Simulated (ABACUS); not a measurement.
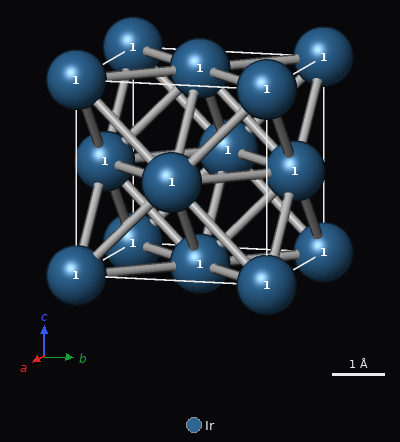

*The input geometry (ball-and-stick view of the cell 4 times as large as that of the calculation, set on its symmetry axes, seen slightly off an axis; atoms are numbered from 1 in the order of the input).*

Near neighbours in the crystal (not all of them lie inside the picture): Ir has 12 Ir at 2.71 Å.

## Run report: Ir, geometry relaxation (part 1 of 3)

The run: geometry relaxation of Ir (Fm-3m, 1 atom in the cell). Method and program: Kohn-Sham DFT of a periodic cell, BP86, unnamed-code NC PBE, no spin polarisation (ABACUS 3.10.1).

The structure derives from an entry of the Crystallography Open Database.

### What the program printed
```
ABACUS v3.10.1

               Atomic-orbital Based Ab-initio Computation at UStc

 ------------------------------------------------------------------------------------

 READING GENERAL INFORMATION
                           global_out_dir = OUT.Ir/
                           global_in_card = INPUT
                               pseudo_dir = ./
                              orbital_dir =
                                    DSIZE = 4
                                    GSIZE = 1

 READING UNITCELL INFORMATION
                                    ntype = 1
                  lattice constant (Bohr) = 1.88973
              lattice constant (Angstrom) = 1

 READING ATOM TYPE 1
                               atom label = Ir
                      L=0, number of zeta = 1
                      L=1, number of zeta = 1
                      L=2, number of zeta = 1
             number of atom for this type = 1

                        TOTAL ATOM NUMBER = 1
DIRECT COORDINATES
    atom                   x                   y                   z     mag                  vx                  vy                  vz
taud_Ir1            0.0000000000        0.0000000000        0.0000000000  0.0000        0.0000000000        0.0000000000        0.0000000000

                          Volume (Bohr^3) = 94.8727
                             Volume (A^3) = 14.0587

 Lattice vectors: (Cartesian coordinate: in unit of a_0)
                   +0             +1.9156             +1.9156
              +1.9156                  +0             +1.9156
              +1.9156             +1.9156                  +0
 Reciprocal vectors: (Cartesian coordinate: in unit of 2 pi/a_0)
            -0.261015           +0.261015           +0.261015
            +0.261015           -0.261015           +0.261015
            +0.261015           +0.261015           -0.261015
 The esolver type has been set to : ksdft_pw

                PAO radial cut off (Bohr) = 10

 Read in pseudopotential file is Ir.upf
                     pseudopotential type = NC
          exchange-correlation functional = PBE
                 nonlocal core correction = 1
                        valence electrons = 17
                                     lmax = 3
                           number of zeta = 4
                     number of projectors = 8
                           L of projector = 0
                           L of projector = 0
                           L of projector = 1
                           L of projector = 1
                           L of projector = 2
                           L of projector = 2
                           L of projector = 3
                           L of projector = 3
 XC functional updated to : GGA_X_B88+GGA_C_P86
          exchange-correlation functional = GGA_X_B88+GGA_C_P86
     initial pseudo atomic orbital number = 10

 SETUP THE ELECTRONS NUMBER
            electron number of element Ir = 17
      total electron number of element Ir = 17
            AUTOSET number of electrons:  = 17
                           occupied bands = 9
                                   NBANDS = 13
                                   NLOCAL = 9

%%%%%%%%%%%%%%%%%%%%%%%%%%%%%%%%%%%%%%%%%%%%%%%%%%%%%%%%%%%%%%%%%%%%%%%%%%%%%%%%%%%%%%%%%%%%%%%%%%%%%%%%%%
 Warning: the number of valence electrons in pseudopotential > 9 for Ir: [Xe] 4f14 5d7 6s2
 Pseudopotentials with additional electrons can yield (more) accurate outcomes, but may be less efficient.
 If you're confident that your chosen pseudopotential is appropriate, you can safely ignore this warning.
%%%%%%%%%%%%%%%%%%%%%%%%%%%%%%%%%%%%%%%%%%%%%%%%%%%%%%%%%%%%%%%%%%%%%%%%%%%%%%%%%%%%%%%%%%%%%%%%%%%%%%%%%%

 SETUP THE PLANE WAVE BASIS
 energy cutoff for charge/potential (unit:Ry) = 272
            fft grid for charge/potential = [ 27, 27, 27 ]
                        fft grid division = [ 1, 1, 1 ]
        big fft grid for charge/potential = [ 27, 27, 27 ]
                                     nbxx = 19683
                                     nrxx = 19683

 SETUP PLANE WAVES FOR CHARGE/POTENTIAL
                    number of plane waves = 7239
                         number of sticks = 499

 PARALLEL PW FOR CHARGE/POTENTIAL
     PROC   COLUMNS(POT)             PW
        1            499           7239
 --------------- sum -------------------
        1            499           7239
                            number of |g| = 123
                                  max |g| = 24.5263
                                  min |g| = 0

----------- Double Check Mixing Parameters Begin ------------
mixing_type: broyden
mixing_beta: 0.7
mixing_gg0: 1
mixing_gg0_min: 0.1
mixing_ndim: 8
----------- Double Check Mixing Parameters End ------------

 LATTICE VECTORS: (CARTESIAN COORDINATE: IN UNIT OF A0)
                   +0             +1.9156             +1.9156
              +1.9156                  +0             +1.9156
              +1.9156             +1.9156                  +0
                       right hand lattice = 1
                                   NORM_A = 2.70907
                                   NORM_B = 2.70907
                                   NORM_C = 2.70907
                           ALPHA (DEGREE) = 60
                           BETA  (DEGREE) = 60
                           GAMMA (DEGREE) = 60

 The lattice vectors have been changed (STRU_SIMPLE.cif)

(for optimal symmetric configuration:)
                             BRAVAIS TYPE = 3
                     BRAVAIS LATTICE NAME = 03. Cubic F (face-centered)
                                    ibrav = 3
                                    IBRAV = 3
                                  BRAVAIS = FACE CENTERED CUBIC
                       LATTICE CONSTANT A = 3.8312
Original cell was already a primitive cell.
                        ROTATION MATRICES = 48
              PURE POINT GROUP OPERATIONS = 48
                   SPACE GROUP OPERATIONS = 48
                              POINT GROUP = O_h
               POINT GROUP IN SPACE GROUP = O_h

 SETUP K-POINTS
                                    nspin = 1
                   Input type of k points = Monkhorst-Pack(Gamma)
                                   nkstot = 1000
                       right hand lattice = 1
(for reciprocal lattice: )
                             BRAVAIS TYPE = 2
                     BRAVAIS LATTICE NAME = 02. Cubic I (body-centered)
                                    ibrav = 2
                       right hand lattice = 1
(for k-lattice: )
                             BRAVAIS TYPE = 2
                     BRAVAIS LATTICE NAME = 02. Cubic I (body-centered)
                                    ibrav = 2
                       right hand lattice = 1
                        ROTATION MATRICES = 48
                               nkstot_ibz = 47
K-POINTS REDUCTION ACCORDING TO SYMMETRY
     IBZ    DIRECT_X    DIRECT_Y    DIRECT_Z  WEIGHT  ibz2bz
       1  0.00000000  0.00000000  0.00000000  0.0010       0
       2  0.10000000  0.10000000  0.10000000  0.0080       1
       3  0.20000000  0.20000000  0.20000000  0.0080       2
       4  0.30000000  0.30000000  0.30000000  0.0080       3
       5  0.40000000  0.40000000  0.40000000  0.0080       4
       6  0.50000000  0.50000000  0.50000000  0.0040       5
       7  0.10000000  0.10000000  0.00000000  0.0060      11
       8  0.20000000  0.20000000  0.10000000  0.0240      12
       9  0.30000000  0.30000000  0.20000000  0.0240      13
      10  0.40000000  0.40000000  0.30000000  0.0240      14
      11  0.50000000  0.50000000  0.40000000  0.0240      15
      12  0.50000000  0.40000000  0.40000000  0.0240      16
      13  0.40000000  0.30000000  0.30000000  0.0240      17
      14  0.30000000  0.20000000  0.20000000  0.0240      18
      15  0.10000000  0.10000000  0.20000000  0.0120      19
      16  0.20000000  0.20000000  0.00000000  0.0060      22
      17  0.30000000  0.30000000  0.10000000  0.0240      23
      18  0.40000000  0.40000000  0.20000000  0.0240      24
      19  0.50000000  0.50000000  0.30000000  0.0240      25
      20 -0.40000000  0.40000000  0.40000000  0.0240      26
      21  0.50000000  0.30000000  0.30000000  0.0240      27
      22  0.40000000  0.20000000  0.20000000  0.0120      28
      23  0.30000000  0.30000000  0.00000000  0.0060      33
      24  0.40000000  0.40000000  0.10000000  0.0240      34
      25  0.50000000  0.50000000  0.20000000  0.0240      35
      26 -0.30000000  0.40000000  0.40000000  0.0240      36
      27 -0.40000000  0.30000000  0.30000000  0.0120      37
      28  0.40000000  0.40000000  0.00000000  0.0060      44
      29  0.50000000  0.50000000  0.10000000  0.0240      45
      30 -0.20000000  0.40000000  0.40000000  0.0120      46
[... 17 further k points ...]

                               nkstot now = 47
[... K-POINTS DIRECT COORDINATES: 47 rows ...]

           k-point number in this process = 12
       minimum distributed K point number = 11
[... stars of the k points ...]

[... K-POINTS CARTESIAN COORDINATES: 12 rows ...]

[... K-POINTS DIRECT COORDINATES: 12 rows ...]

 SETUP PLANE WAVES FOR WAVE FUNCTIONS
     energy cutoff for wavefunc (unit:Ry) = 68
              fft grid for wave functions = [ 27, 27, 27 ]
                    number of plane waves = 1211
                         number of sticks = 151

 PARALLEL PW FOR WAVE FUNCTIONS
     PROC   COLUMNS(POT)             PW
        1            151           1211
 --------------- sum -------------------
        1            151           1211

 SETUP NONLOCAL PSEUDOPOTENTIALS IN PLANE WAVE BASIS
 Ir non-local projectors:
 projector 1 L=0
 projector 2 L=0
 projector 3 L=1
 projector 4 L=1
 projector 5 L=2
 projector 6 L=2
 projector 7 L=3
 projector 8 L=3
      TOTAL NUMBER OF NONLOCAL PROJECTORS = 32

 Init Non-Local PseudoPotential table :
 Init Non-Local-Pseudopotential done.

                                     npwx = 914

 Make real space PAO into reciprocal space.
       max mesh points in Pseudopotential = 1001
     dq(describe PAO in reciprocal space) = 0.01
                                    max q = 1657

 number of pseudo atomic orbitals for Ir is 4
WARNING: norm of atomic wavefunction # 4 of atomic type Ir is 0.999964, renormalized

 -------------------------------------------
 STEP OF RELAXATION : 1
 -------------------------------------------
                                 init_chg = atomic

 PW ALGORITHM --------------- ION=   1  ELEC=   1--------------------------------
 Notice: Threshold on eigenvalues was too large.
 hsover_error=0.17 > DRHO=0.0136605
 Origin diag ethr = 0.01
 New diag ethr = 8.0356e-05

 Density error is 0.0139991506102
                          Error Threshold = 8.03560454526e-05
----------------------------------------------------------
     Energy           Rydberg                 eV
----------------------------------------------------------
 E_KohnSham     -264.4313525475      -3597.7731244928
 E_Harris       -265.3356190774      -3610.0763018100
 E_Fermi        1.9492324610         26.5206681962
----------------------------------------------------------

 PW ALGORITHM --------------- ION=   1  ELEC=   2--------------------------------

 Density error is 0.00119114883038
                          Error Threshold = 8.23479447658e-05
----------------------------------------------------------
     Energy           Rydberg                 eV
----------------------------------------------------------
 E_KohnSham     -264.4345596945      -3597.8167599663
 E_Harris       -264.1754111687      -3594.2908633877
 E_Fermi        1.9144921783         26.0480024015
----------------------------------------------------------

 PW ALGORITHM --------------- ION=   1  ELEC=   3--------------------------------

 Density error is 5.74721909545e-05
                          Error Threshold = 7.00675782574e-06
----------------------------------------------------------
     Energy           Rydberg                 eV
----------------------------------------------------------
 E_KohnSham     -264.4348386407      -3597.8205552236
 E_Harris       -264.4653351316      -3598.2354812689
 E_Fermi        1.9228263183         26.1613941931
----------------------------------------------------------

 PW ALGORITHM --------------- ION=   1  ELEC=   4--------------------------------

 Density error is 2.90256933032e-07
                          Error Threshold = 3.38071711497e-07
----------------------------------------------------------
     Energy           Rydberg                 eV
----------------------------------------------------------
 E_KohnSham     -264.4348431191      -3597.8206161558
 E_Harris       -264.4351981731      -3597.8254469132
 E_Fermi        1.9217939639         26.1473482905
----------------------------------------------------------

 PW ALGORITHM --------------- ION=   1  ELEC=   5--------------------------------

 Density error is 1.73443826123e-08
                          Error Threshold = 1.70739372372e-09
----------------------------------------------------------
     Energy           Rydberg                 eV
```

Hardware: 4 MPI ranks of Intel Xeon Platinum 8175M (Skylake/Cascade Lake). Command: `OMP_NUM_THREADS=1 mpirun -np 4 abacus > log`.
